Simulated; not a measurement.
Run report: Ga₂Pt, single-point calculation

System: Ga₂Pt (Fm-3m, 3 atoms in the cell).
Method: DFT, LDA, all-electron LAPW, scalar-relativistic, no spin polarisation.

The structure derives from a Materials Project entry. Figures and captions count atoms from 1; the log counts them from 0 in places.

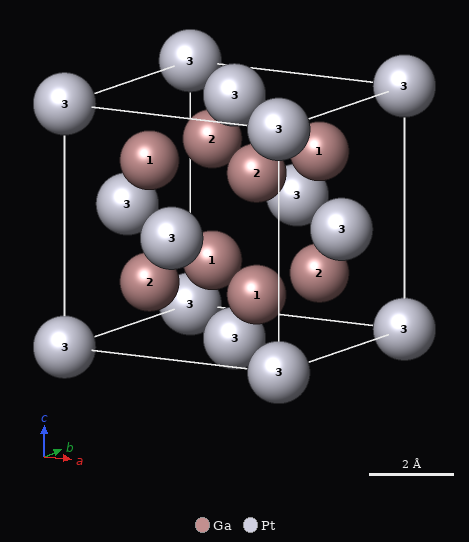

**Figure 1.** The structure (spheres-only view of the cell 4 times as large as that of the calculation, set on its symmetry axes, seen at an oblique angle; atoms are numbered from 1 in the order of the input).

## Summary

| quantity | value |
| --- | --- |
| outcome | converged |
| space group (tolerance 0.01 Å) | Fm-3m (225) |
| electrons in bands (core shells apart) | 84 |
| free energy | −606329.0600 eV |
| Fermi energy | 16.368 eV |
| pressure | −4.39 GPa |
| largest force (length of the vector) | under 0.001 eV/Å |
| hardware | 1 thread of AMD EPYC (Zen 4), 16 GiB of memory available, shared host |
| wall time | 15 s |
| peak memory | 0.52 GiB |

## Notes

Spin–orbit coupling is left out, which matters for Pt.

## Input file
```yaml
crystal:
  lattice:
    - [0.0, 2.9679178796, 2.9679178796]
    - [2.9679178796, 0.0, 2.9679178796]
    - [2.9679178796, 2.9679178796, 0.0]
  atoms:
    - { symbol: Ga, position: [0.75, 0.75, 0.75] }
    - { symbol: Ga, position: [0.25, 0.25, 0.25] }
    - { symbol: Pt, position: [0.0, 0.0, 0.0] }
kpoints:
  mp_grid: { grid: [9, 9, 9] }
scf:
  occupations: { method: fermi_dirac, width: 0.05 }
hamiltonian:
  xc: lda
  pseudopotentials: { kind: all_electron, lapw: { basis_error: 0.001 } }
output:
  forces: true
  stress: true
  eigenvalues: true
  populations: true
```

Launch command:
```bash
dft run input.yaml --threads 1 --pin off --max-ram 3072MiB --backend cpu --events-out ev --progress --plain --runs-dir out
```

## What the program printed
```
Ga: projections on atomic orbitals take those of the free atom 1s2 2s2 2p6 3s2 3p6 3d10 4s2 4p1, of charge +0.00 (hamiltonian.pseudopotentials.projection_atoms)
Pt: projections on atomic orbitals take those of the free atom 1s2 2s2 2p6 3s2 3p6 3d10 4s2 4p6 4d10 4f14 5s2 5p6 5d9 6s1, of charge +0.00 (hamiltonian.pseudopotentials.projection_atoms)
LAPW: plane waves up to 8.945 Å⁻¹, error target 1.0e-3 eV per atom; small_component_spin mean_spin; Ga in spheres of 1.253 Å, 21 of its electrons in bands, Dirac shells []; Pt in spheres of 1.317 Å, 42 of its electrons in bands, Dirac shells [] (how accurate: hamiltonian.pseudopotentials.lapw.basis_error, Limitations)
Engine: dft, x86_64-unknown-linux-gnu
Pseudopotentials: kind: all_electron
Pseudopotential: Ga, LAPW, valence charge 21, lapw/all_electron/scalar/gaussian/Ga, Koelling and Harmon's equation, gaussian nucleus
Pseudopotential: Pt, LAPW, valence charge 42, lapw/all_electron/scalar/gaussian/Pt, Koelling and Harmon's equation, gaussian nucleus
Functional definition: SPW92
  exchange = slater_x
  correlation = pw_c
Crystal: 3 atoms, lattice volume = 52.286 Å³
Basis set: ecut = 304.858925184487 eV, 609 PW (Γ), exchange–correlation at level 2
Bands: 51, of which v1, the nominal top of the filled ones, is band 42 counted from 1 (41 counted from 0)
Symmetry: 48 space group operations
Space group: Fm-3m (ITA 225), of the structure as read, at distance tolerance 3.7e-5 Å
k-points: 35 of 729
Non-local potential: Ga, projectors of the file, none
Non-local potential: Pt, projectors of the file, none
Initial density: superposition of atomic densities (chi_scale 0.1, normalization cell, long waves kept (reshape's long-wave potential 0.00 eV rms))
Initial wavefunctions: plane waves of lowest kinetic energy (no species holds an atomic orbital)
Functional: x = slater, c = lda
iter 1 solved again at ethr=2.69e-4 eV; its pass at ethr=1.00e-1 eV (dr2=2.26e-1 eV) is discarded
SCF iter   1: F=—  HF=-606329.533204 eV  |F-HF|=—  |Δ(HF+E_count)|=         —  Δρ=2.71e-2  dr2=2.26e-1  ethr=2.69e-4  ⟨swp⟩=2.7  Hψ=11213  notcnv=0
preconditioner: auto → LDOS  [metal: Δε(μ)=0.039 eV  Ē_g=17.115 eV  σ=0.050 eV  W_gap=0.19  n_scr=14 (ndim 8)  ℏωp=30.8 eV  f_vac=0.093  D(μ)=1.16/eV (n_scr^D=8)  β→1.0]
SCF iter   2: F=—  HF=-606329.452482 eV  |F-HF|=—  |Δ(HF+E_count)|=   8.07e-2  Δρ=9.16e-3  dr2=7.47e-2  ethr=2.69e-4  ⟨swp⟩=2.7  Hψ=5454  notcnv=0
iter 3 solved again at ethr=5.75e-6 eV; its pass at ethr=8.89e-5 eV (dr2=4.83e-3 eV) is discarded
SCF iter   3: F=—  HF=-606329.094154 eV  |F-HF|=—  |Δ(HF+E_count)|=   3.58e-1  Δρ=3.95e-3  dr2=4.83e-3  ethr=5.75e-6  ⟨swp⟩=2.0  Hψ=9078  notcnv=0
SCF iter   4: F=—  HF=-606329.060632 eV  |F-HF|=—  |Δ(HF+E_count)|=         —  Δρ=2.05e-3  dr2=1.22e-3  ethr=5.75e-6  ⟨swp⟩=3.0  Hψ=5174  notcnv=0
the basis was enlarged: its passes take 158.7 KiB over the memory plan, 1 of 1 planned eigensolver slots
SCF iter   5: F=—  HF=-606329.060073 eV  |F-HF|=—  |Δ(HF+E_count)|=   5.59e-4  Δρ=5.43e-4  dr2=8.20e-5  ethr=1.45e-6  ⟨swp⟩=2.0  Hψ=5079  notcnv=0
SCF iter   6: F=—  HF=-606329.059983 eV  |F-HF|=—  |Δ(HF+E_count)|=   9.08e-5  Δρ=2.02e-4  dr2=1.04e-5  ethr=9.76e-8  ⟨swp⟩=2.0  Hψ=5079  notcnv=0
SCF iter   7: F=—  HF=-606329.059989 eV  |F-HF|=—  |Δ(HF+E_count)|=   6.68e-6  Δρ=3.41e-5  dr2=3.23e-7  ethr=1.24e-8  ⟨swp⟩=2.0  Hψ=5079  notcnv=0
SCF iter   8: F=-606329.059989 eV  HF=-606329.059989 eV  |F-HF|=3.03e-9  |Δ(HF+E_count)|=   1.68e-7  Δρ=3.52e-6  dr2=2.62e-9  ethr=3.85e-10  ⟨swp⟩=2.0  Hψ=5079  notcnv=0
SCF 1 converged in 8 iterations: F = -606329.059989 eV  dr2 = 2.62e-9
SCF converged after 8 iterations
Free energy (F): -606329.059989 eV
Harris-Foulkes:  -606329.059989 eV  (|F-HF|=3.03e-9)
Internal energy: -606329.050684 eV  (E = F + TS)
E sigma→0 (E₀):  -606329.055337 eV
Entropy (-TS):   -0.009306 eV (-3.102 meV/atom)
Fermi energy:    16.368120 eV
--- Per-component energies (eV) ---
  E_band       = -5185.095994
  E_kinetic    = 676099.719845
  E_xc         = -13379.732378
  E_electrostatic = -1269049.038150  (all electrons and nuclei)
  E_smearing   = -0.009306  (= −TS)
  E_closure    = 0.000000  (closes the sum)
  E_atoms      = -606312.580664  (free atoms, spherical and without spin; not in F)
  Σ components = -606329.059989   (vs F -606329.059989, Δ=0.00e0)
  Basis errors (estimates in eV, not in F): energy 3.4e-4 per atom: plane waves 3.1e-4 (1.8e-4 summed), levels above the bands 3.0e-96, relativity 5.9e-9, radial functions 2.8e-5, core shells 5.2e-7; eigenvalues (radial functions only) 2.3e-6; not estimated: angular momenta, meshes, grids; target (lapw.basis_error) 1.0e-3; muffin-tin radii Ga 1.253 Å, Pt 1.317 Å
--- Forces (eV/Å), atoms counted from 1 ---
  atom   1  Ga     0.00000000    -0.00000000    -0.00000000
  atom   2  Ga     0.00000000    -0.00000000     0.00000000
  atom   3  Pt    -0.00000000    -0.00000000     0.00000000
  max |Σ_I F_I| component: 8.10e-18 eV/Å
--- Stress (GPa, compression-positive) ---
       -4.385434       0.000000       0.000000
        0.000000      -4.385434       0.000000
        0.000000       0.000000      -4.385434
  P = ⅓ Tr σ = -4.3854 GPa (-43.854 kbar)
--- Band table (eV; the first three rows and the last of 35) ---
  k-point 0: bands = ["-286.8330", "-286.8330", "-286.8330", "-286.7961", "-286.7961", "-126.4839", "-126.4836", "-82.4735", "-77.7077", "-77.7077", "-77.7077", "-77.7059", "-77.7059", "-77.7059", "-51.0655", "-51.0381", "-51.0381", "-51.0381", "-51.0168", "-51.0168", "-51.0168", "-36.6217", "-36.6217", "-36.6217", "1.2461", "1.2461", "1.3475", "1.3475", "1.3475", "1.5135", "1.5135", "1.5135", "1.6477", "1.6477", "5.2579", "11.3587", "11.3587", "11.3587", "13.0774", "13.0774", "16.2200", "21.4844", "21.4844", "21.4844", "21.4990", "21.4990", "21.4990", "22.5251", "22.5251", "22.5251", "24.2874"]
  k-point 1: bands = ["-286.8330", "-286.8330", "-286.8330", "-286.7961", "-286.7961", "-126.4839", "-126.4836", "-82.4736", "-77.7077", "-77.7077", "-77.7077", "-77.7060", "-77.7060", "-77.7060", "-51.0655", "-51.0381", "-51.0381", "-51.0381", "-51.0168", "-51.0168", "-51.0168", "-36.6220", "-36.6217", "-36.6217", "1.2584", "1.2584", "1.3444", "1.3524", "1.3524", "1.5089", "1.5089", "1.5133", "1.6350", "1.6350", "5.4307", "11.1143", "11.4299", "11.4299", "13.0436", "13.0436", "16.4703", "19.1474", "20.3779", "20.3779", "21.9529", "22.0820", "22.0820", "23.0042", "23.0131", "23.0131", "25.8020"]
  k-point 2: bands = ["-286.8330", "-286.8330", "-286.8330", "-286.7961", "-286.7961", "-126.4839", "-126.4836", "-82.4736", "-77.7075", "-77.7075", "-77.7075", "-77.7061", "-77.7061", "-77.7061", "-51.0655", "-51.0381", "-51.0381", "-51.0381", "-51.0168", "-51.0168", "-51.0168", "-36.6227", "-36.6218", "-36.6218", "1.2935", "1.2935", "1.3430", "1.3666", "1.3666", "1.4954", "1.4954", "1.5054", "1.5991", "1.5991", "5.9343", "10.5692", "11.6022", "11.6022", "12.9929", "12.9929", "15.9390", "18.1162", "19.2649", "19.2649", "21.2237", "21.9449", "21.9449", "23.6540", "24.3126", "24.3126", "28.7302"]
  k-point 34: bands = ["-286.8330", "-286.8330", "-286.8330", "-286.7961", "-286.7961", "-126.4838", "-126.4837", "-82.4736", "-77.7079", "-77.7078", "-77.7070", "-77.7067", "-77.7058", "-77.7057", "-51.0655", "-51.0381", "-51.0381", "-51.0381", "-51.0168", "-51.0168", "-51.0168", "-36.6235", "-36.6232", "-36.6225", "1.3318", "1.3375", "1.3530", "1.3880", "1.4337", "1.4446", "1.4545", "1.5023", "1.5201", "1.5587", "9.1400", "9.5308", "11.2022", "11.5632", "12.7508", "13.1162", "13.6017", "13.7923", "15.5553", "20.6094", "21.4705", "23.0625", "24.5471", "25.3230", "27.4492", "29.3649", "30.4331"]
--- Löwdin populations: 3 sites ---
  site symbol       q [e]
     0     Ga     31.1428
     1     Ga     31.1428
     2     Pt     77.6083
  spilling = 0.000759 (of n_electrons = 140.000000)
```

## File populations.tsv
```
# site	symbol	l	j	q
# orbitals = lowdin
# n_electrons = 140.000000
# spilling = 0.000759
# projection_atom_Ga: 1s2 2s2 2p6 3s2 3p6 3d10 4s2 4p1
# projection_atom_Pt: 1s2 2s2 2p6 3s2 3p6 3d10 4s2 4p6 4d10 4f14 5s2 5p6 5d9 6s1
0	Ga	0_1S	-	1.999989
0	Ga	0_2S	-	1.999518
0	Ga	0_3S	-	1.989625
0	Ga	0_4S	-	1.147322
0	Ga	1_2P	-	5.999984
0	Ga	1_3P	-	5.996961
0	Ga	1_4P	-	2.017880
0	Ga	2_3D	-	9.991473
1	Ga	0_1S	-	1.999989
1	Ga	0_2S	-	1.999518
1	Ga	0_3S	-	1.989625
1	Ga	0_4S	-	1.147322
1	Ga	1_2P	-	5.999984
1	Ga	1_3P	-	5.996961
1	Ga	1_4P	-	2.017880
1	Ga	2_3D	-	9.991473
2	Pt	0_1S	-	1.999999
2	Pt	0_2S	-	1.999958
2	Pt	0_3S	-	1.999491
2	Pt	0_4S	-	1.995006
2	Pt	0_5S	-	1.937874
2	Pt	0_6S	-	0.715241
2	Pt	1_2P	-	6.000000
2	Pt	1_3P	-	5.999994
2	Pt	1_4P	-	5.999821
2	Pt	1_5P	-	5.984329
2	Pt	2_3D	-	9.999998
2	Pt	2_4D	-	9.999957
2	Pt	2_5D	-	8.976693
2	Pt	3_4F	-	13.999941
```
